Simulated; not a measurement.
A point defect in HfO2. A set of calculations on one system.

Supercell: a = 8.74 Å, b = 8.74 Å, c = 8.74 Å, α = 108.93°, β = 107.56°, γ = 111.95°.

All numbers below come from DFT PBE, scalar-relativistic, plane waves, PAW.

Core electrons are frozen (PAW), so the maps are meaningful between the atoms, not at the nuclei.

### 1. The defect

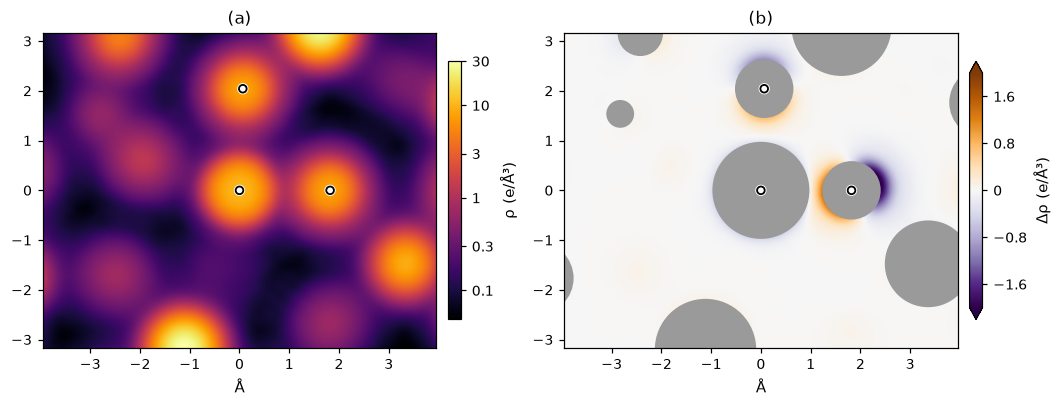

A point defect in HfO2, in a 48-site supercell (relaxed): (a) valence pseudo-density and (b) its difference from the perfect crystal, on a plane through the defect site (centre) and two of its neighbours; periodic copies of the defect may show near the edges. Circles mark nuclei; grey discs cover the cores in (b).

Host space group P2_12_12; k mesh 2×2×2, Gaussian smearing of 0.05 eV; spin-polarised. The host cell comes from a database of computed structures, not from a measurement. Periodic copies of the defect are only 8.7 Å apart, so its states may overlap. The defect started at one place with small seeded moments; other sites and spin states weren't tried.

Q: Which defect is it: a hafnium vacancy, Ti on a hafnium site or an oxygen vacancy?

A: Ti on a hafnium site: the site holds an atom whose density differs from that of its host twins. Counted by group, the number of valence electrons is unchanged (the map also holds the semicore shells that the PAW files keep).

### 2. States near the Fermi level

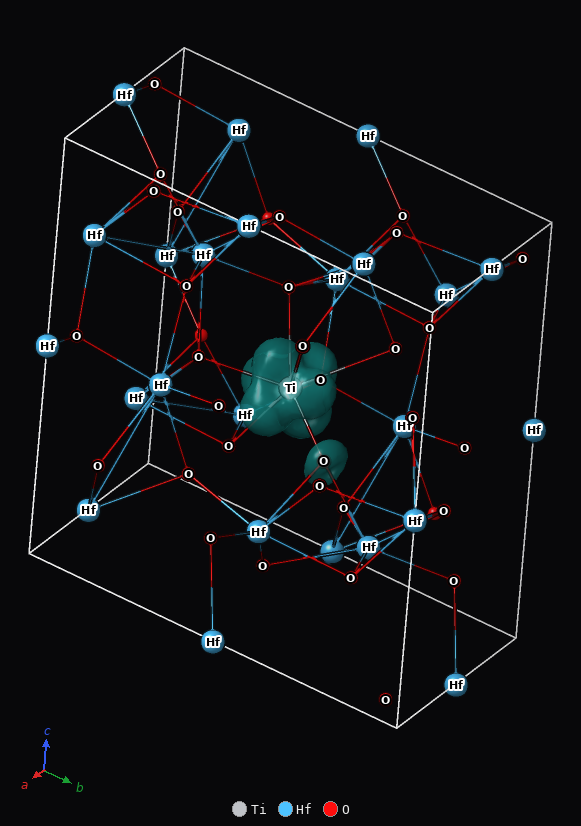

Ti on a hafnium site in HfO2 (48-site supercell, relaxed). Density of the Kohn–Sham states between +1.46 and +1.65 eV from the Fermi level (set midway between the highest filled and lowest empty level), scaled to one electron: teal surface at 0.03 1/Å³, in the supercell (defect at the centre) seen slightly off an axis.

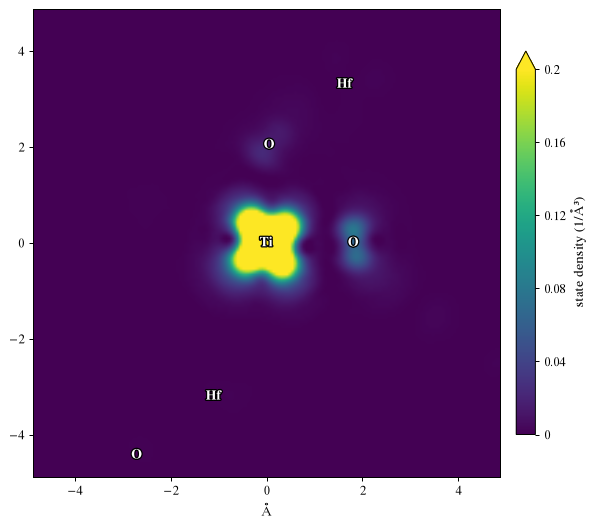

Also shown: a map on a plane through the defect site (centre) and two of its neighbours; periodic copies of the defect may show near the edges.

Q: Describe this state.

A: The summed density of these states is localised: about 90 % of it stands above the even share that like atoms far from the site hold, and about 90 % lies on the eight atoms within 2.4 Å of the site, out of 48. The largest shares are on the Ti atom at the site (70 %) and one O atom 1.8 Å from the site (10 %).
- Shares are sums over atomic cells sized by the Bader volumes.
- Projected on a minimal set of atomic orbitals, a measure other than the cells, its character is Ti 3d (80 %) and O 2p (15 %).
- The window holds 4 spin-orbitals, empty.
- The perfect supercell's gap on this k mesh is 3.9 eV (semilocal functionals narrow gaps, and a coarse mesh can miss the band edges).

### 3. Changing the charge

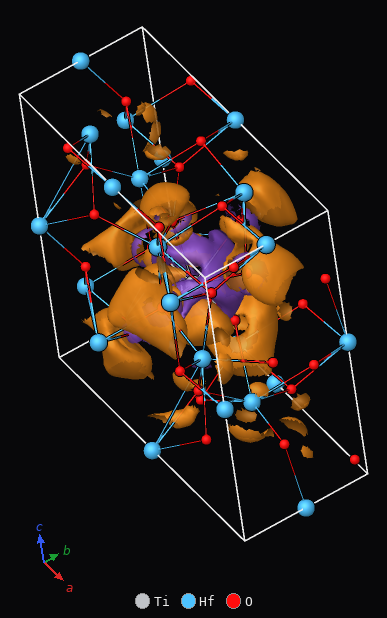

Ti on a hafnium site in HfO2 (48-site supercell, charge −1 at the neutral defect's positions). Change of density from the neutral defect, for each electron added, positive where density is gained: orange surfaces at +0.005 and purple ones at −0.005 1/Å³, in the supercell (defect at the centre) seen slightly off an axis (the regions close to the nuclei are left out). Cores are masked to 1.0 Å (Ti), 1.0 Å (Hf) and 0.6 Å (O).

Host space group P2_12_12; k mesh 2×2×2, Gaussian smearing of 0.05 eV; spin-polarised; the charge is compensated by a uniform background, with no correction for the cell's size. The host cell comes from a database of computed structures, not from a measurement. Periodic copies of the defect are only 8.7 Å apart, so its states may overlap. The defect started at one place with small seeded moments; other sites and spin states weren't tried.

Q: Where does the charge come from or go?

A: The map is the change of the whole density, so it holds the host's screening as well as the carrier: about 25 % of it stands above the even share that like atoms far from the site hold, and about 35 % lies on the eight atoms within 2.4 Å of the site, out of 48. The largest shares are on the Ti atom at the site (15 %) and one O atom 1.8 Å from the site (under 10 %).
- Shares are sums over atomic cells sized by the Bader volumes.
- The moment goes from 0.0 to 0.8 μB; a value that isn't whole means levels partly filled under the smearing.

Run times: 2.1 min (neutral defect), 9.9 s (perfect supercell), 3.7 min (state densities) and 2.5 min (charged defect), on 4 threads of Intel(R) Xeon(R) 6975P-C (Granite Rapids), on a shared host.
